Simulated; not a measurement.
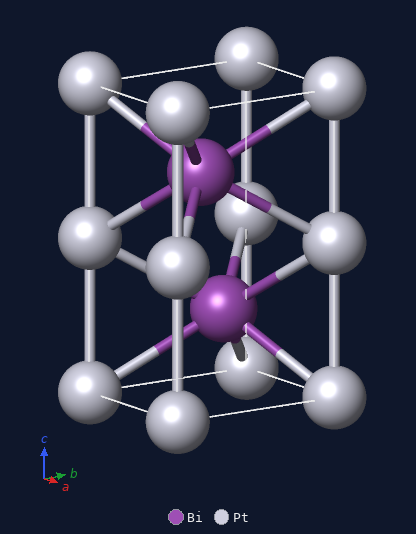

View slightly off an axis, drawn as a ball-and-stick model. One conventional unit cell is framed, with atoms on its boundary repeated. Cell: a = 4.43 Å, b = 4.43 Å, c = 5.57 Å, α = 90.00°, β = 90.00°, γ = 120.00°.

The structure comes from a structure as deposited in the Crystallography Open Database. Earlier steps of the study may have refined or changed the cell and positions. It went into a calculation with the program.

> What structure is drawn here?

The formula is BiPt. Symmetry: P6_3/mmc (No. 194), primitive hexagonal lattice. In terms of structure types, this is nickel arsenide (NiAs) type. The cell has 4 atoms, namely 2 Bi, 2 Pt. The Bi atoms are each bonded to six Pt at about 2.9 Å. Each Pt atom is coordinated by six Bi and two Pt in a distorted cubic arrangement (about 2.9 Å to Bi, 2.8 Å to Pt). The bonds build a three-dimensional framework.

Run with DFT PBE, scalar-relativistic, plane waves, PAW and these settings: a kinetic-energy cutoff of 420 eV, a 12×12×8 k-point grid, Gaussian smearing of 0.1 eV, no spin polarisation.

> What does the calculation say: metal or gapped?

A metal: bands cross the Fermi level.

> How charged are the atoms, by the Bader scheme?

Bi +0.70 e; Pt -0.70 e.

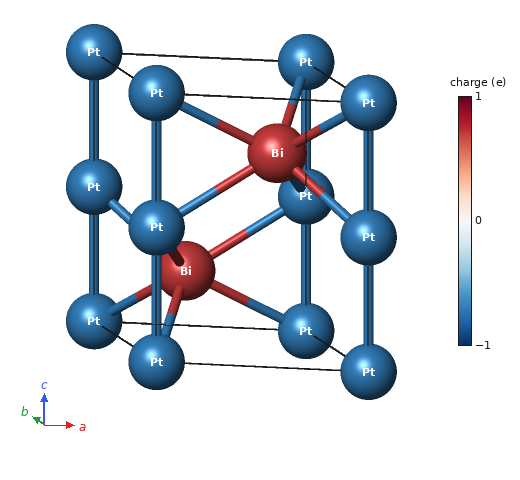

The atoms coloured by those charges. The run's cell of 4 atoms is drawn.

> Is the structure in equilibrium?

Yes. All forces vanish to within 0.01 eV/Å. The pressure is 0.0 GPa, close to zero.

The PBE single point behind this (4 atoms in its input) took 50 s on one thread of Intel Xeon 6975P-C (Granite Rapids). Launch command: `dft run input.yaml --threads 1 --pin off --max-ram 2560MiB --backend cpu --events-out ev --progress --plain --runs-dir out`. The host was shared, so the time is rough. The program was a development build.
